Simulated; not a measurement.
## Geometry relaxation, with input and output: Zn$_{15}$Se$_{16}$ (charge −2) (part 3 of 3)

Continued. System: Zn$_{15}$Se$_{16}$ (defect cell, 31 atoms in the cell, total charge −2). Method: DFT PBEsol, scalar-relativistic, plane waves, PAW, spin-polarised; cutoff 420 eV, 2×2×2 k-mesh, Gaussian smearing of 0.02 eV, collinear spins. The structure derives from a Materials Project entry. It belongs to a series of runs on one base structure; here: V_Zn, charge -2, atoms relaxed at the host's cell.

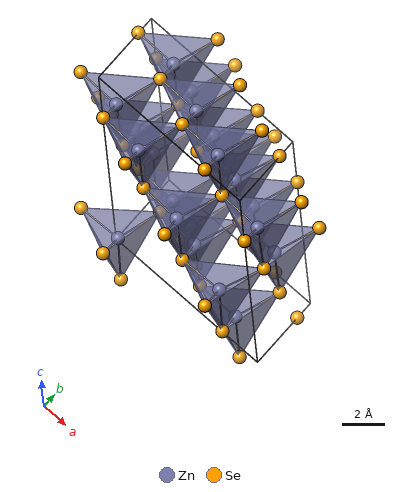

Fig. 1: The geometry at step 2 of the log (polyhedral view of the cell of the calculation, seen slightly off an axis; polyhedra are completed across the faces of the cell).

### Output, continued
```
  k-point 3 ↓: bands = ["-40.4283", "-40.4282", "-40.4282", "-40.4281", "-40.4281", "-40.4281", "-40.4281", "-40.4281", "-40.4280", "-40.4280", ... 54 levels left out ..., "-39.9005", "-39.9005", "-39.9005", "-39.9005", "-39.8458", "-39.8457", "-39.8457", "-39.8456", "-39.8455", "-39.8454", "-39.8453", "-39.8453", "-39.8269", "-39.8267", "-39.8265", "-39.8264", "-6.6288", "-6.2549", "-6.1950", "-6.1948", "-6.1506", "-5.9935", "-5.9677", "-5.9676", "-5.9397", "-5.8240", "-5.7818", "-5.7818", "-5.5736",
      "-5.3787", "-5.3616", "-5.3615", "-0.0987", "-0.0782", "-0.0782", "-0.0607", "-0.0547", "-0.0547", "-0.0373", "-0.0350", "-0.0328", "-0.0327", "-0.0239", "-0.0167", "-0.0040", "-0.0025", "0.0087", "0.0146", "0.0325", "0.0325", "0.0510", "0.0524", "0.0525", "0.0530", "0.0612", "0.0686", "0.0686", "0.0700", "0.0769", "0.0917", "0.0917", "0.1080", "0.1080", "0.1113", "0.1234", "0.1496", "0.1799", "0.1800", "0.2143",
      "0.2149", "0.2202", "0.2267", "0.2289", "0.2326", "0.2326", "0.2442", "0.2586", "0.2587", "0.2671", "0.2868", "0.2942", "0.2942", "0.3010", "0.3085", "0.3091", "0.3091", "0.3143", "0.3226", "0.3233", "0.3242", "0.3242", "0.3301", "0.3408", "0.3440", "0.3440", "0.3465", "0.3574", "0.3586", "0.3826", "0.3875", "0.3875", "0.4862", "0.4863", "0.4935", "0.5103", "0.5292", "0.5292", "1.6724", "1.7050",
      "1.7051", "1.7305", "1.7649", "1.7721", "1.8404", "1.9171", "1.9172", "2.2099", "2.6047", "3.0750", "3.1015", "3.1015", "3.4524", "3.4727", "3.5340", "3.5342", "3.9413", "3.9918", "4.1080", "4.1080", "4.2064", "4.5854", "4.5855", "4.7104", "4.7591", "4.7840", "4.7841", "4.8372", "4.8373", "4.8424", "4.8493", "4.9004", "5.0460", "5.0462", "5.2807", "5.4814", "5.5363", "5.6706", "5.6782", "5.6783",
      "5.7767", "5.8968", "5.8969", "6.0272", "6.3633", "6.3635", "9.3124", "9.6739", "9.8801", "9.8802", "9.9279", "10.0007", "10.2137", "10.2948", "10.2950", "10.6086", "10.7262", "10.7372", "10.7439", "10.7440", "11.0376", "11.0662", "11.1443", "11.1447", "11.2703", "11.4265", "11.4847", "11.4849", "11.5783", "12.1124", "12.3745", "12.4101", "12.4103", "12.4667", "12.5455", "12.5457", "12.5725", "13.0076", "13.0077", "13.0823",
      "13.1555", "13.1779", "13.1780", "13.2189", "13.2464", "13.2466", "13.2680", "13.2762", "13.3131", "13.8132", "13.8135"]
--- Relaxed structure (3 steps of the walk, 3 accepted, 0 SCFs on fresh bases) ---
  F+E_penalty+E_count = -136006.19730348 eV   max|allowed force component| = 2.208e-3 eV/Å
  atoms:
    - { symbol: Zn, position: [0.24998823750939644, 0.4893099519238029, 0.2474446790905505] }
    - { symbol: Zn, position: [0.24994645036844598, 0.7507418138121198, 0.0006773902129025289] }
    - { symbol: Zn, position: [-0.003272975957080426, 0.2507436413519448, 0.7392619080929835] }
    - { symbol: Zn, position: [0.24997517058263385, -0.002507799365968316, 0.7392134709486996] }
    - { symbol: Zn, position: [-0.0032622960002269986, 0.4893278205834365, 0.5006951337393526] }
    - { symbol: Zn, position: [0.011391499361717239, 0.758943359276177, 0.262115134003399] }
    - { symbol: Zn, position: [0.7499653184214022, 0.25078704842118993, 0.0007164360768033284] }
    - { symbol: Zn, position: [1.0113942627395212, 1.0121787101470674, 1.0088808690994164] }
    - { symbol: Zn, position: [0.7417824724722979, 0.5039645827387578, 0.7538785557386568] }
    - { symbol: Zn, position: [0.7499612821002506, 0.7507867259514925, 0.5007187017871684] }
    - { symbol: Zn, position: [0.48850702401049506, 0.2507424609779574, 0.24743847972521382] }
    - { symbol: Zn, position: [0.7581564344754643, 0.012177550480093058, 0.2621103225927826] }
    - { symbol: Zn, position: [0.5032227299537602, 0.503999656163776, -0.00750048047493067] }
    - { symbol: Zn, position: [0.5032320920082408, 0.7425561355301525, 0.7539422095919588] }
    - { symbol: Zn, position: [0.4885213675675219, -0.002478379153080034, 0.5006696830794685] }
    - { symbol: Se, position: [0.01541424264711612, 0.25074900462886024, 0.5006898136045709] }
    - { symbol: Se, position: [0.0012177848574472377, 0.5004733824203687, 0.2519305933059514] }
    - { symbol: Se, position: [0.00024175533740966593, 0.752257561295897, 0.002188754366776735] }
    - { symbol: Se, position: [0.748445949798777, 0.2507381971635212, 0.7494589150369955] }
    - { symbol: Se, position: [0.001220825837066064, 0.0019860067061667763, 0.7504053610816508] }
    - { symbol: Se, position: [0.7484455158070351, 0.4995261649225259, 0.5006606934719169] }
    - { symbol: Se, position: [0.7514884829927362, 0.7522788426431057, 0.25099262755133367] }
    - { symbol: Se, position: [0.49871526804782035, 0.2507440247083418, -0.0008433221837913368] }
    - { symbol: Se, position: [0.7514904785277006, 0.0010572561091748423, 0.0022104240285640286] }
    - { symbol: Se, position: [0.48452621973666615, 0.4852831460584443, 0.7352254773551526] }
    - { symbol: Se, position: [0.4987224480009152, 0.7492415954465219, 0.5006900518625321] }
    - { symbol: Se, position: [0.2499524130667224, 0.250741653276974, 0.2661745866929256] }
    - { symbol: Se, position: [0.49965656613950193, 0.0019679486662735196, 0.2518959277933687] }
    - { symbol: Se, position: [0.24997706458494487, 0.49951454405808193, -0.0008303789448914356] }
    - { symbol: Se, position: [0.24997800143804494, 0.7492289666940631, 0.7494490199560437] }
    - { symbol: Se, position: [0.24995545586625476, 0.016241867562759388, 0.5006615231164733] }
--- Löwdin populations: 31 sites ---
  site symbol       q [e]    m [muB]
     0     Zn     10.7892     0.0000
     1     Zn     10.7834     0.0000
     2     Zn     10.7892    -0.0000
     3     Zn     10.7892     0.0000
     4     Zn     10.7892    -0.0000
     5     Zn     10.7892     0.0000
     6     Zn     10.7834     0.0000
     7     Zn     10.7892     0.0000
     8     Zn     10.7892    -0.0000
     9     Zn     10.7834     0.0000
    10     Zn     10.7892     0.0000
    11     Zn     10.7892    -0.0000
    12     Zn     10.7892    -0.0000
    13     Zn     10.7892    -0.0000
    14     Zn     10.7892     0.0000
    15     Se     17.0060     0.0000
    16     Se     17.0705    -0.0000
    17     Se     17.0705    -0.0000
    18     Se     17.0705    -0.0000
    19     Se     17.0705    -0.0000
    20     Se     17.0705    -0.0000
    21     Se     17.0705    -0.0000
    22     Se     17.0705    -0.0000
    23     Se     17.0705    -0.0000
    24     Se     17.0060     0.0000
    25     Se     17.0705    -0.0000
    26     Se     17.0058    -0.0000
    27     Se     17.0705    -0.0000
    28     Se     17.0705    -0.0000
    29     Se     17.0705    -0.0000
    30     Se     17.0058    -0.0000
  spilling = 0.007558 (of n_electrons = 438.000000)
```

### File populations.tsv
```
# site	symbol	l	j	q_up	q_dn
# orbitals = lowdin
# n_electrons = 438.000000
# spilling = 0.007558
0	Zn	0_4S	-	0.404602	0.404602
0	Zn	2_3D	-	4.989992	4.989992
1	Zn	0_4S	-	0.401561	0.401561
1	Zn	2_3D	-	4.990125	4.990125
2	Zn	0_4S	-	0.404592	0.404592
2	Zn	2_3D	-	4.989992	4.989992
3	Zn	0_4S	-	0.404606	0.404606
3	Zn	2_3D	-	4.989992	4.989992
4	Zn	0_4S	-	0.404589	0.404589
4	Zn	2_3D	-	4.989991	4.989991
5	Zn	0_4S	-	0.404604	0.404604
5	Zn	2_3D	-	4.989993	4.989993
6	Zn	0_4S	-	0.401561	0.401561
6	Zn	2_3D	-	4.990125	4.990125
7	Zn	0_4S	-	0.404602	0.404602
7	Zn	2_3D	-	4.989993	4.989993
8	Zn	0_4S	-	0.404590	0.404590
8	Zn	2_3D	-	4.989993	4.989993
9	Zn	0_4S	-	0.401561	0.401561
9	Zn	2_3D	-	4.990125	4.990125
10	Zn	0_4S	-	0.404608	0.404608
10	Zn	2_3D	-	4.989993	4.989993
11	Zn	0_4S	-	0.404595	0.404595
11	Zn	2_3D	-	4.989993	4.989993
12	Zn	0_4S	-	0.404596	0.404596
12	Zn	2_3D	-	4.989992	4.989992
13	Zn	0_4S	-	0.404602	0.404602
13	Zn	2_3D	-	4.989992	4.989992
14	Zn	0_4S	-	0.404601	0.404601
14	Zn	2_3D	-	4.989993	4.989993
15	Se	0_4S	-	0.954476	0.954476
15	Se	1_4P	-	2.548577	2.548577
15	Se	2_3D	-	4.999938	4.999938
16	Se	0_4S	-	0.947469	0.947469
16	Se	1_4P	-	2.587826	2.587826
16	Se	2_3D	-	4.999944	4.999944
17	Se	0_4S	-	0.947467	0.947467
17	Se	1_4P	-	2.587829	2.587829
17	Se	2_3D	-	4.999944	4.999944
18	Se	0_4S	-	0.947468	0.947468
18	Se	1_4P	-	2.587829	2.587829
18	Se	2_3D	-	4.999944	4.999944
19	Se	0_4S	-	0.947468	0.947468
19	Se	1_4P	-	2.587827	2.587827
19	Se	2_3D	-	4.999944	4.999944
20	Se	0_4S	-	0.947467	0.947467
20	Se	1_4P	-	2.587829	2.587829
20	Se	2_3D	-	4.999944	4.999944
21	Se	0_4S	-	0.947467	0.947467
21	Se	1_4P	-	2.587830	2.587830
21	Se	2_3D	-	4.999944	4.999944
22	Se	0_4S	-	0.947468	0.947468
22	Se	1_4P	-	2.587826	2.587826
22	Se	2_3D	-	4.999944	4.999944
23	Se	0_4S	-	0.947468	0.947468
23	Se	1_4P	-	2.587829	2.587829
23	Se	2_3D	-	4.999944	4.999944
24	Se	0_4S	-	0.954479	0.954479
24	Se	1_4P	-	2.548564	2.548564
24	Se	2_3D	-	4.999938	4.999938
25	Se	0_4S	-	0.947466	0.947466
25	Se	1_4P	-	2.587825	2.587825
25	Se	2_3D	-	4.999944	4.999944
26	Se	0_4S	-	0.954485	0.954485
26	Se	1_4P	-	2.548501	2.548501
26	Se	2_3D	-	4.999938	4.999938
27	Se	0_4S	-	0.947468	0.947468
27	Se	1_4P	-	2.587832	2.587832
27	Se	2_3D	-	4.999944	4.999944
28	Se	0_4S	-	0.947467	0.947467
28	Se	1_4P	-	2.587824	2.587824
28	Se	2_3D	-	4.999944	4.999944
29	Se	0_4S	-	0.947467	0.947467
29	Se	1_4P	-	2.587825	2.587825
29	Se	2_3D	-	4.999944	4.999944
30	Se	0_4S	-	0.954486	0.954486
30	Se	1_4P	-	2.548495	2.548495
30	Se	2_3D	-	4.999938	4.999938
```

### Trajectory as extended XYZ (Å, eV, eV/Å), 3 frames, from step=1 to step=3
```
31
Lattice="5.6332 -5.6332 -5.6332 -5.6332 -5.6332 5.6332 -5.6332 5.6332 -5.6332" Properties=species:S:1:pos:R:3:forces:R:3 step=1 energy=-136006.16926
Zn   -2.7687   -2.7757   -0.0420    0.1255   0.0465  -0.0530
Zn   -2.8245   -5.6340    2.8170   -0.0028  -0.0025  -0.0015
Zn   -5.5987    2.7758   -2.7639    0.0238  -0.0286   0.1073
Zn   -2.7679    2.7743   -5.5903    0.1069  -0.0262   0.0239
Zn   -5.5982    0.0521   -0.0419    0.0249   0.1172  -0.0278
Zn   -5.6815   -2.8579    2.7631   -0.0825  -0.0776  -0.1414
Zn    2.8087   -5.6332   -2.8160    0.0056   0.0007   0.0022
Zn   -5.6820   -5.6869   -5.6753   -0.1109  -0.1716  -0.1101
Zn   -2.8747   -2.7756   -5.5905   -0.1597   0.0940   0.0980
Zn   -2.8245   -5.6332   -2.8160    0.0061   0.0043  -0.0004
Zn   -0.0490   -2.7744   -2.7610   -0.0343   0.0265   0.1027
Zn    2.7576   -2.8589   -5.6755   -0.1195  -0.0409  -0.0395
Zn    0.0357   -5.6865    0.0429    0.0485  -0.1307   0.0585
Zn   -5.5976   -2.7749   -2.8706   -0.0033   0.0020  -0.0805
Zn   -0.0488    0.0537   -5.5898   -0.0746   0.1450   0.0668
Se   -4.1698    1.3433   -1.4753    0.0596  -0.0316  -0.0150
Se   -4.2337   -1.4112    1.3990    0.0111   0.0087   0.0437
Se   -4.2412   -4.2220    4.2286    0.0426  -0.0135  -0.0213
Se   -1.4128   -1.4101   -7.0312   -0.0298   0.0175  -0.0503
Se   -4.2340    4.2157   -4.2280   -0.0030   0.0499   0.0077
Se   -1.4124   -4.2156   -4.2263   -0.0164  -0.0666   0.0114
Se   -1.4125   -7.0509   -1.4052   -0.0139   0.0538  -0.0180
Se    1.3991   -4.2226   -1.3977    0.0097  -0.0131  -0.0517
Se    4.2205   -4.2234   -4.2343   -0.0255  -0.0237   0.0484
Se   -4.1711   -1.3367   -4.1369    0.1172   0.0164  -0.1335
Se   -4.2344   -4.2156   -1.4052   -0.0047  -0.0635  -0.0018
Se   -1.5002   -1.3418   -1.4986    0.0636   0.0980   0.1202
Se    1.3917   -1.4119   -4.2281    0.0538   0.0235   0.0294
Se   -1.4058   -4.2238    1.4072   -0.0577   0.0045   0.0056
Se   -7.0388   -1.4101   -1.4060   -0.0625   0.0001  -0.0058
Se   -1.5027    1.3340   -4.1500    0.1022  -0.0185   0.0259
31
Lattice="5.6332 -5.6332 -5.6332 -5.6332 -5.6332 5.6332 -5.6332 5.6332 -5.6332" Properties=species:S:1:pos:R:3:forces:R:3 step=2 energy=-136006.19278
Zn   -2.7533   -2.7692   -0.0485    0.0545   0.0080  -0.0119
Zn   -2.8233   -5.6334    2.8175   -0.0018   0.0009   0.0005
Zn   -5.5942    2.7688   -2.7460   -0.0006   0.0010   0.0585
Zn   -2.7507    2.7671   -5.5831    0.0464  -0.0008   0.0003
Zn   -5.5947    0.0679   -0.0486    0.0013   0.0603  -0.0007
Zn   -5.6878   -2.8628    2.7469   -0.0201  -0.0175  -0.0675
Zn    2.8057   -5.6334   -2.8160   -0.0017  -0.0009  -0.0009
Zn   -5.6867   -5.7000   -5.6773   -0.0287  -0.0793  -0.0298
Zn   -2.8895   -2.7730   -5.5871   -0.0804   0.0228   0.0247
Zn   -2.8276   -5.6330   -2.8159   -0.0020  -0.0023  -0.0002
Zn   -0.0574   -2.7677   -2.7415   -0.0025   0.0001   0.0466
Zn    2.7392   -2.8629   -5.6798   -0.0657  -0.0036  -0.0031
Zn    0.0391   -5.7026    0.0465    0.0058  -0.0639   0.0113
Zn   -5.5912   -2.7683   -2.8913   -0.0142  -0.0105  -0.0404
Zn   -0.0547    0.0680   -5.5842   -0.0195   0.0658   0.0166
Se   -4.1497    1.3248   -1.4911    0.0006   0.0021   0.0007
Se   -4.2325   -1.4085    1.3931   -0.0107  -0.0111   0.0399
Se   -4.2467   -4.2254    4.2238    0.0397   0.0115   0.0161
Se   -1.4185   -1.4067   -7.0279    0.0216  -0.0155  -0.0354
Se   -4.2333    4.2096   -4.2246   -0.0025   0.0378  -0.0092
Se   -1.4161   -4.2135   -4.2220    0.0127  -0.0276  -0.0115
Se   -1.4181   -7.0550   -1.4095    0.0135   0.0349   0.0143
Se    1.4009   -4.2248   -1.3928   -0.0111   0.0123  -0.0352
Se    4.2136   -4.2265   -4.2379    0.0216   0.0179   0.0366
Se   -4.1484   -1.3236   -4.1399    0.0194  -0.0070  -0.0347
Se   -4.2353   -4.2114   -1.4076   -0.0009  -0.0298   0.0055
Se   -1.5046   -1.3197   -1.4955    0.0206   0.0043   0.0335
Se    1.3863   -1.4078   -4.2208    0.0342  -0.0168  -0.0215
Se   -1.4028   -4.2246    1.4087   -0.0328   0.0030  -0.0084
Se   -7.0356   -1.4104   -1.4095   -0.0306  -0.0049   0.0095
Se   -1.5046    1.3199   -4.1360    0.0339   0.0088  -0.0039
31
Lattice="5.6332 -5.6332 -5.6332 -5.6332 -5.6332 5.6332 -5.6332 5.6332 -5.6332" Properties=species:S:1:pos:R:3:forces:R:3 step=3 energy=-136006.19730
Zn   -2.7421   -2.7707   -0.0458    0.0005   0.0006   0.0001
Zn   -2.8249   -5.6333    2.8173    0.0006  -0.0001  -0.0001
Zn   -5.5954    2.7704   -2.7335    0.0001  -0.0002   0.0009
Zn   -2.7419    2.7701   -5.5865    0.0004   0.0001   0.0001
Zn   -5.5954    0.0824   -0.0457    0.0003   0.0010   0.0001
Zn   -5.6877   -2.8629    2.7346    0.0001  -0.0002  -0.0009
Zn    2.8080   -5.6334   -2.8160    0.0008   0.0000  -0.0001
Zn   -5.6877   -5.7160   -5.6789   -0.0001  -0.0012  -0.0001
Zn   -2.9071   -2.7708   -5.5865   -0.0015   0.0005  -0.0001
Zn   -2.8253   -5.6334   -2.8160    0.0008   0.0000  -0.0001
Zn   -0.0545   -2.7705   -2.7333    0.0000  -0.0001   0.0007
Zn    2.7258   -2.8630   -5.6788   -0.0012   0.0001   0.0002
Zn    0.0379   -5.7162    0.0466    0.0002  -0.0009   0.0001
Zn   -5.5953   -2.7707   -2.8990    0.0000   0.0001  -0.0005
Zn   -0.0545    0.0824   -5.5863   -0.0001   0.0010  -0.0001
Se   -4.1462    1.3211   -1.4948    0.0020  -0.0022  -0.0021
Se   -4.2316   -1.4070    1.3932    0.0003   0.0000   0.0010
Se   -4.2486   -4.2267    4.2240    0.0005   0.0001  -0.0002
Se   -1.4182   -1.4068   -7.0256   -0.0005   0.0002  -0.0005
Se   -4.2315    4.2092   -4.2229    0.0000   0.0010   0.0001
Se   -1.4181   -4.2098   -4.2226   -0.0003  -0.0005   0.0004
Se   -1.4184   -7.0572   -1.4095    0.0000   0.0008  -0.0001
Se    1.4016   -4.2266   -1.3921    0.0002  -0.0002  -0.0009
Se    4.2149   -4.2268   -4.2398   -0.0002  -0.0002   0.0008
Se   -4.1460   -1.3215   -4.1374    0.0017   0.0020   0.0022
Se   -4.2317   -4.2096   -1.4093    0.0002  -0.0008  -0.0004
Se   -1.5039   -1.3211   -1.4950   -0.0017   0.0014  -0.0018
Se    1.3846   -1.4068   -4.2226    0.0007  -0.0006  -0.0003
Se   -1.4010   -4.2267    1.4104   -0.0009  -0.0005   0.0009
Se   -7.0342   -1.4069   -1.4094   -0.0010   0.0005  -0.0006
Se   -1.5038    1.3208   -4.1369   -0.0018  -0.0016   0.0014
```

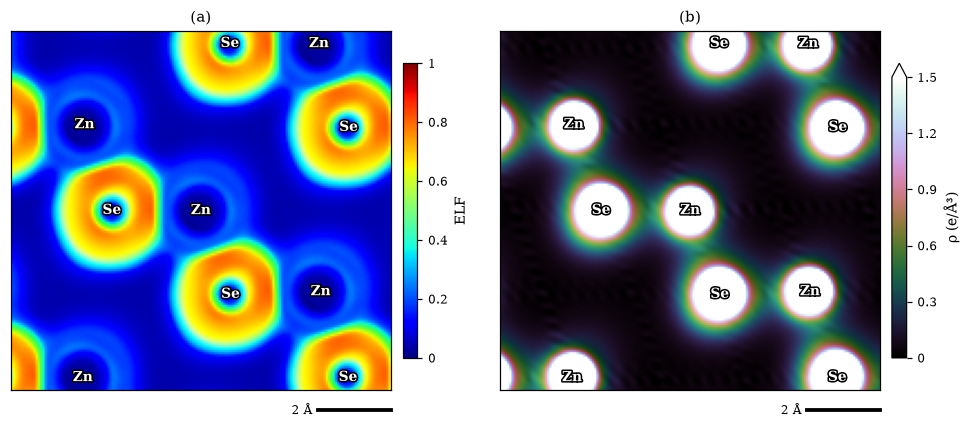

Fig. 2: (a) ELF; (b) valence charge density (pseudo) on the (100) plane of the calculation cell. Zn–Se (2.45 Å): the density is about 0.46 e/Å³ at the midpoint; the ELF is about 0.60 at the midpoint. The density dies away to nearly zero in the voids. The plotted fields are those of the smooth pseudo-waves, so they aren't physical inside the PAW spheres.

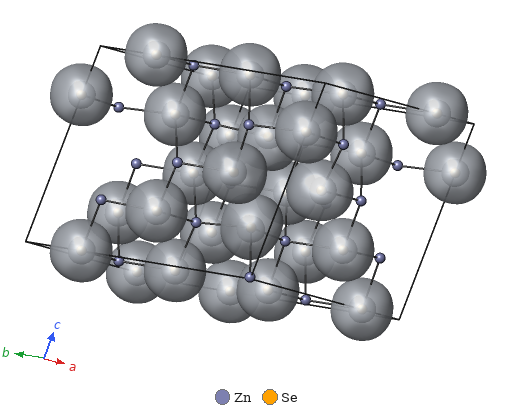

Fig. 3: Isosurface of the ELF at 0.65 (grey), seen at an oblique angle. Only the valence region is drawn (cores and ρ < 0.01 e/Å³ removed). Sticks mark near contacts. The outline is the calculation cell. Values along some short contacts: Zn–Se (2.39 Å): the ELF is about 0.60 at the midpoint. Zn–Se (2.45 Å): the ELF is about 0.60 at the midpoint.

### Key numbers

```csv
quantity,value
outcome,converged
electrons treated,438
free energy,−136006.1973 eV
Fermi energy,7.850 eV
gap on the k-point mesh,2.84 eV
net moment of the cell,0.00 μB
integrated absolute moment,0.00 μB
final volume,715.05 Å³
largest force (length of the vector) at the end,0.004 eV/Å
hardware,"8 threads of AMD EPYC (Zen 3), 24 GiB of memory available, shared host"
wall time,2.1 min (CPU time 15 min)
peak memory,6.5 GiB
```

### Notes

The program warns: starting moments were lost or changed. The cell is charged and computed with a neutralising background, so its energy and pressure depend on the cell and aren't those of a real crystal.
